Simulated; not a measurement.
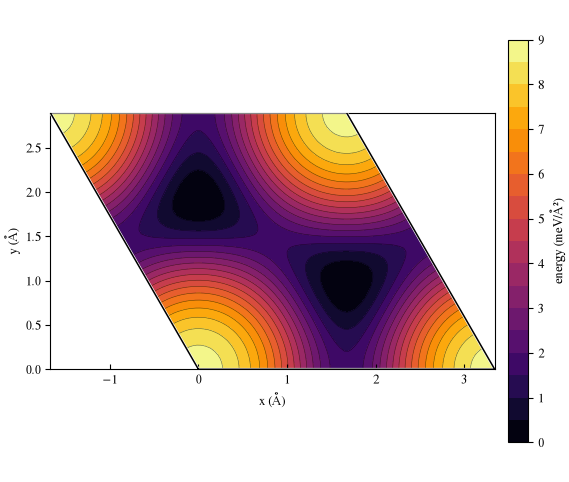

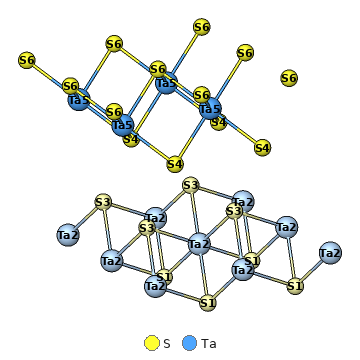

Energy landscape of a bilayer of two TaS₂ sheets (1T type), the upper one turned by 180 degrees about the normal (6 atoms in the cell). The upper layer of a bilayer is slid over the lower one; relaxed at each slide: the heights of all atoms; the origin of the map has S4 above S3. Places are given modulo a cell vector. The map is drawn in real space over the plane of the slide. Grid: 6 × 6 points; 7 points were computed and 29 follow by symmetry. Energies: meV/Å², counted from the lowest grid point. Computed with DFT PBE+D3(BJ), scalar-relativistic, plane waves, PAW. Settings: cutoff 420 eV, k-mesh 12×12×1, gaussian smearing 0.1 eV, no spin polarisation.

In the figure: filled contours, the outline of one cell of the plane. Between grid points the surface is interpolated. The second picture is the structure at the lowest point; the lower layer is drawn fainter.

Where are the wells?

Answer. The lowest grid point is at (2/6, 4/6) of the cell vectors; the map holds 2 wells of about this depth. The highest grid point, (0/6, 0/6) of the cell vectors, lies 8.8 meV/Å² above the lowest. On the interpolated surface the easiest way out of the lowest well to a well of about the same depth near (4/6, 2/6) of the cell vectors passes a barrier of about 1.6 meV/Å². Facing atoms of the upper layer at the lowest point: S above S of a deeper plane, the Ta behind them above S; at the highest: S above S, the Ta behind them above Ta. The relaxed distance between the facing planes is 2.82 Å at the lowest and 3.29 Å at the highest point.

Time for the 7 points that were run: 14 min on 1 thread of Intel(R) Xeon(R) Platinum 8259CL CPU @ 2.50GHz (Skylake/Cascade Lake) (shared host).
